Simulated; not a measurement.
The input:

```yaml
crystal:
  lattice:
    - [3.1452826441, 0.0, 0.0]
    - [-1.572641322, 2.7238946718, 0.0]
    - [0.0, 0.0, 5.09689373]
  atoms:
    - { symbol: Ga, position: [0.6666666667, 0.3333333333, 0.49717421] }
    - { symbol: Al, position: [0.0, 0.0, 0.99926377] }
    - { symbol: "N", position: [0.0, 0.0, 0.62815839] }
    - { symbol: "N", position: [0.6666666667, 0.3333333333, 0.11180364] }
hamiltonian:
  xc: lda
  pseudopotentials: { kind: paw }
kpoints:
  mp_grid: { grid: [10, 10, 5] }
  band_path:
    path:
      - [[0.0, 0.0, 0.0], [0.5, 0.0, 0.0], [0.3333333333, 0.3333333333, 0.0], [0.0, 0.0, 0.0], [0.0, 0.0, 0.5], [0.5, 0.0, 0.5], [0.3333333333, 0.3333333333, 0.5], [0.0, 0.0, 0.5]]
      - [[0.5, 0.0, 0.5], [0.5, 0.0, 0.0]]
      - [[0.3333333333, 0.3333333333, 0.0], [0.3333333333, 0.3333333333, 0.5]]
    npoints: 14
scf:
  occupations: { method: fermi_dirac, width: 0.05 }
  n_extra_bands: 10
output:
  forces: true
  stress: true
  eigenvalues: true
  fatbands: true
```

System: AlGaN2, space group P3m1, 4 atoms in the cell.

Method: LDA, built-in PAW, no spin polarisation, no spin-orbit coupling, 10×10×5 k mesh, 420 eV cutoff.

What does the calculation give for the electronic structure? The path is Γ–M–K–Γ–A–L–H–A|L–M|K–H.

The bands leave a gap. The gap along this path is 2.89 eV and direct: both edges lie at Γ. Two bands meet at the valence-band top at Γ: it is doubly degenerate (spin aside). The next level lies only 0.12 eV lower. The top valence band spans 2.6 eV and the lowest conduction band 3.7 eV. The direct gaps are 7.49 eV at K, 7.55 eV at H and 2.89 eV at Γ.

The PAW data sets were made with another functional. LDA, GGA and most meta-GGA functionals understate gaps. The cell is at −5 GPa in this functional. The cell comes from a database of computed structures, and whether it is the stable form of this composition wasn't checked.

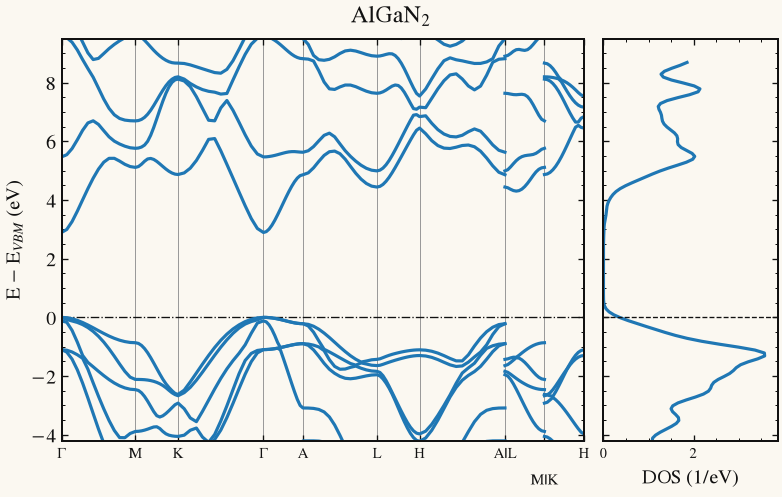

Band structure and density of states. Energies are counted from the top of the valence band. The DOS curve is built from the levels of the k mesh with Gaussians 0.55 eV wide, which also blur the band edges; ripples of that width can come from the mesh.

Cost: a run of the LDA band structure behind this (4 atoms in its input) took 8.6 s of wall time on one thread of Intel Xeon at 2.3 GHz, with a peak memory of 0.38 GiB. Launch command: `dft run input.yaml --threads 1 --pin off --max-ram 3584MiB --backend cpu --events-out ev --progress --plain --runs-dir out`. The host was shared, so the time is rough. The program was a development build.
